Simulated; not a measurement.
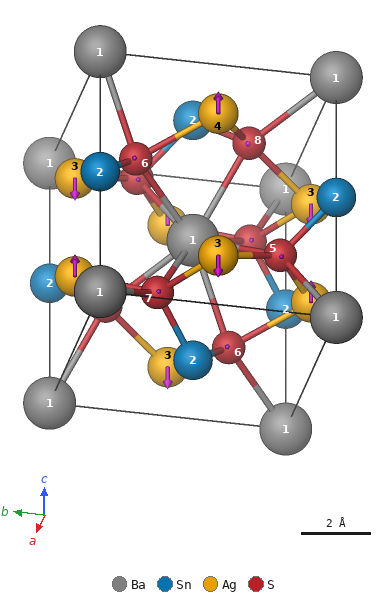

This is a relaxation of solid BaAg2SnS4 (set up in I222). The starting structure is drawn; purple arrows show the displacements (the part carried along by the change of the cell is left out), 5 times their true length.

The picture is a ball-and-stick view of the conventional cell (2 times the calculation's cell), seen from a free direction. Lengths and directions refer to the drawn axes.

Method: DFT, PAW plane waves, r2SCAN. Set-up: plane-wave cutoff 500 eV; k-point mesh 4 × 4 × 4; occupations cold; smearing width 0.0123 eV; no spin polarisation; cell and atoms relaxed; at most 40 steps.

Q: Describe the change and its energy.

A: The energy falls by 42.6 meV per cell of the calculation in 5 accepted moves (6 points after the start). Largest force component: 0.15 eV/Å at the start, 0.0063 eV/Å at the end. Pressure: 1.50 GPa at the start and −0.01 GPa at the end. At 1 point the geometry stayed and the basis and grid were re-selected for the new cell (energy shift of 1.1 meV per cell of the calculation at most each time). The largest moves relative to the cell, 0.15 Å, are those of Ag3 and Ag4. Ag3 goes along −c. Largest moves by element: Ag 0.15 Å, S 0.03 Å. Ba and Sn stay in place. The volume changes by +3.1 %, with a 6.841 → 6.862 Å (+0.3 %), b 7.114 → 7.237 Å (+1.7 %), c 8.102 → 8.184 Å (+1.0 %). Among the contacts that change: Ag3–S5 2.775 → 2.885 Å, Ba1–S5 3.279 → 3.330 Å, Sn2–S5 2.381 → 2.407 Å, Ag3–S6 2.482 → 2.467 Å. Among the angles between lasting bonds that change: S5–Ag4–S8 166.5° → 174.1°, S6–Ag4–S7 136.2° → 131.7°, Ba1–S5–Ag4 90.8° → 94.0°. The space group stays I222 (No. 23). Cost: 2.1 min on 1 thread of Intel(R) Xeon(R) 6975P-C (Granite Rapids), on a shared host, peak memory 1.1 GiB.
